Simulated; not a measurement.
System: CsTiCl3.

Space group P6_3/mmc; spin-polarised. It comes out metallic at this level (no Hubbard term), which in such compounds can be an artefact. Net moment 2.5 μB in the 10-atom cell of the calculation; not all magnetic orders were tried. The cell comes from a database of computed structures, not from a measurement.

```xyz
10
Lattice="7.4012 0.0000 0.0000 -3.7006 6.4096 0.0000 0.0000 0.0000 5.9238" Properties=species:S:1:pos:R:3 pbc="T T T"
Cs    3.7006    2.1365    1.4810
Cs    0.0000    4.2731    4.4429
Ti    0.0000    0.0000    2.9619
Ti    0.0000    0.0000    0.0000
Cl    3.7005    4.3523    4.4429
Cl   -1.9189    5.3809    1.4810
Cl    1.9189    5.3809    1.4810
Cl    1.7816    1.0287    4.4429
Cl    0.0000    2.0573    1.4810
Cl    5.6194    1.0287    4.4429
```

Theory: DFT PBE, scalar-relativistic, plane waves, PAW.

Which states lie at the band edges, or at the Fermi level if it is a metal?

The calculation finds no gap at the Fermi level (semilocal functionals can close small gaps). The states at the Fermi level: Ti 3d (90 %) by Löwdin projection on a minimal orbital set; in space Ti about 70 %, Cl about 25 % and Cs little.

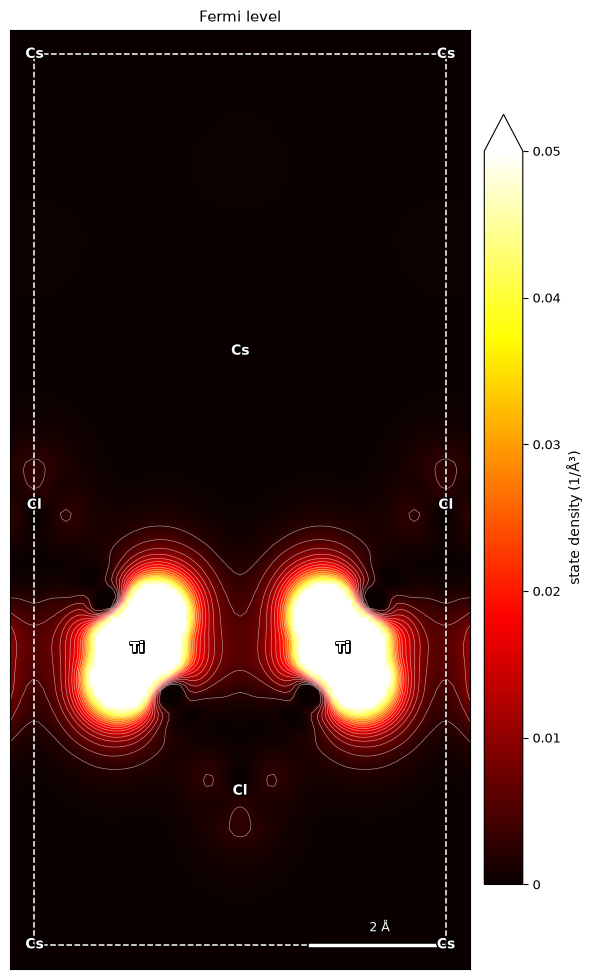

Computed densities of these states (window −0.25 to +0.25 eV about the Fermi level) on the (110) plane of the conventional cell.

In a PAW calculation such maps are meaningful between the atoms, not at the nuclei.

The run took 90 s on 2 threads of Arm Neoverse V2, on a shared host, peak memory 1.6 GiB.
